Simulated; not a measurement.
The coordinates of a crystal:

```cif
data_structure
_symmetry_space_group_name_H-M 'P 1'
_symmetry_Int_Tables_number 1
_cell_length_a 4.1529
_cell_length_b 10.3997
_cell_length_c 3.8348
_cell_angle_alpha 90.000
_cell_angle_beta 90.000
_cell_angle_gamma 90.000
_cell_volume 165.62
loop_
_atom_site_label
_atom_site_type_symbol
_atom_site_fract_x
_atom_site_fract_y
_atom_site_fract_z
_atom_site_occupancy
Y1 Y 0.50000 0.36139 0.75000 1
Y2 Y 0.00000 0.13861 0.25000 1
Si1 Si 0.50000 0.08438 0.75000 1
Si2 Si 0.00000 0.41562 0.25000 1
Y3 Y 0.00000 0.86139 0.75000 1
Y4 Y 0.50000 0.63861 0.25000 1
Si3 Si 0.00000 0.58438 0.75000 1
Si4 Si 0.50000 0.91562 0.25000 1
```

**Give a crystallographic description of this input.**

Its composition is YSi. Its lattice is base-centred orthorhombic, its space group Cmcm (No. 63). One cell contains 4 Y, 4 Si, 8 atoms in all. Each Y has seven Si at 2.88 to 3.11 Å. The bonds build a three-dimensional framework.

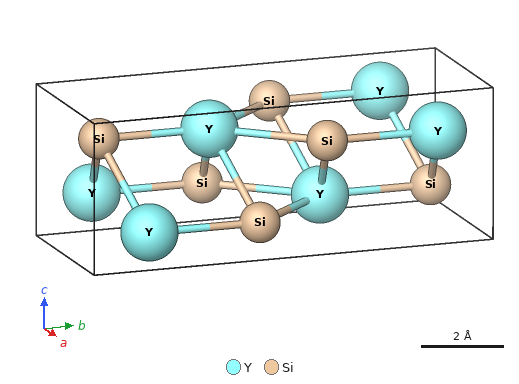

Crystal structure, ball-and-stick style, seen slightly off an axis. The outline marks the conventional unit cell.

The initial geometry was a structure listed in the Materials Project, with elements exchanged, so it need not be a known form of the compound. The cell was then strained or its atoms displaced on purpose. It was run through an electronic-structure code as a DFT input.

At this level of theory the cell isn't at rest (compressed, at 5 GPa and force components up to 0.9 eV/Å), so its distances can differ from those at equilibrium, the more so the softer the solid.

Timing: the PBE single point behind this (4 atoms in its input) took 12 s (wall time) on one thread (processor not recorded). Command: `dft run input.yaml --threads 1 --pin off --max-ram 1331MiB --backend cpu --events-out ev --progress --plain --runs-dir out`. The program was a development build.
